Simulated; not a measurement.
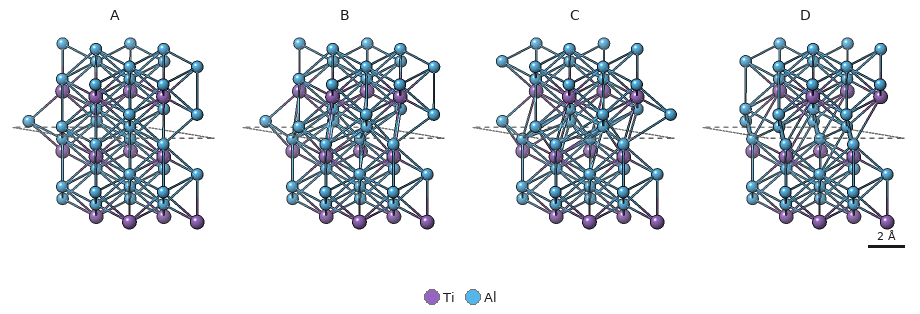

A scan of solid TiAl$_{3}$ (I4/mmm) along one coordinate. The picture is a ball-and-stick view of the layers on both sides of the dashed plane, seen from the side, nearly along that plane.

Level of theory: DFT PBEsol, scalar-relativistic, plane waves, PAW. (plane-wave cutoff 420 eV; k-point mesh 10 × 13 × 5; occupations gaussian; smearing width 0.15 eV; no spin polarisation). Energies (free energies at the smearing named) are counted from the relaxed crystal.

What is being scanned?

Answer. The crystal above a cut along the (0 1 1) plane of the conventional cell (between a plane of Al below and one of Al above, 0.87 Å apart) is slid rigidly by fractions of an in-plane lattice vector 3.82 Å long (a generalised stacking fault). In the frames the slip is 0.00 (A), 0.10 (B), 0.20 (C), 0.40 (D). One cut stands in each cell, which starts 10.5 Å high; nothing is relaxed, and the dashed outline marks the cut. Their energies are 0 mJ/m², 527 mJ/m², 2122 mJ/m², 6986 mJ/m².

Timing: 4 of the runs behind this (PBEsol single point; inputs of 12 atoms) took 29 to 67 s of wall time each, on 2 threads of AMD EPYC 9R45 (Zen 5). The hosts were shared, so the times are rough. The program was a development build.
